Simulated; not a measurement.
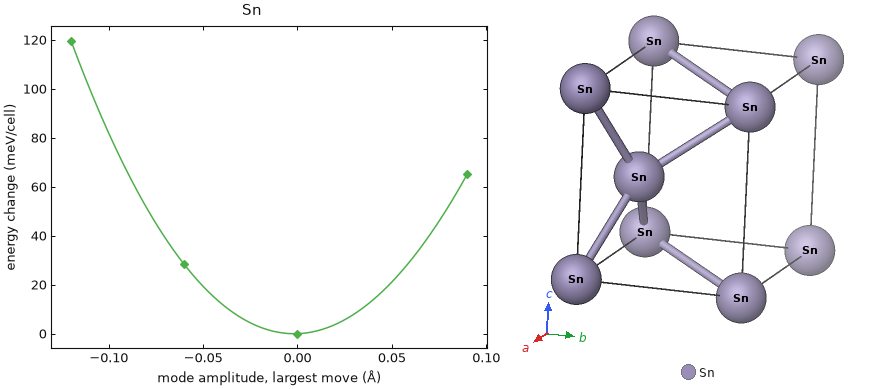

Caption: Energy change against mode amplitude for Sn, space group I4_1/amd (No. 141). The cell is drawn beside the plot.

The energy rises on both sides of the starting structure, which is therefore the lowest of these points. The energy change is 119.7 meV/cell at mode amplitude −0.12 Å and 65.2 meV/cell at 0.09 Å; the lowest computed point is at mode amplitude 0.00 Å (0.0 meV/cell).

Computed with an electronic-structure code: a normal mode of the cell frozen into a crystal at growing amplitude, by plane-wave density functional theory with PAW datasets, free energies less that of the undisturbed cell; scalar-relativistic. Level: PBEsol, no spin polarisation.

wave cutoff 420 eV; k mesh 22×22×22; occupations Gaussian; smearing width 0.15 eV; k shift (0, 0, 0) (mesh steps); start relaxed.

The given structure:
```yaml
crystal:
  lattice:
    - [-2.90990, 2.90990, 1.58699]
    - [2.90990, -2.90990, 1.58699]
    - [2.90990, 2.90990, -1.58699]
  atoms:
    - { symbol: Sn, position: [0.75000, 0.25000, 0.50000] }
    - { symbol: Sn, position: [0.00000, 0.00000, 0.00000] }
```

Displacement pattern for amplitude 1 (x, y, z for each atom, in the order of the cell):
| atom | x | y | z |
| --- | --- | --- | --- |
| Sn1 | 1.00 | 0.00 | 0.00 |
| Sn2 | −1.00 | 0.00 | 0.00 |

Timing: 4 of the runs behind this (PBEsol single point; inputs of 2 atoms) needed 39 s to 1.9 min of wall time each, on 1 to 2 threads of Intel Xeon Platinum 8488C (Sapphire Rapids) or Intel Xeon at 2.7 GHz. Launch command of the longest: `dft run input.yaml --threads 2 --pin off --max-ram 5120MiB --backend cpu --events-out ev --progress --plain --runs-dir out`. The hosts were shared, and the program was a development build.
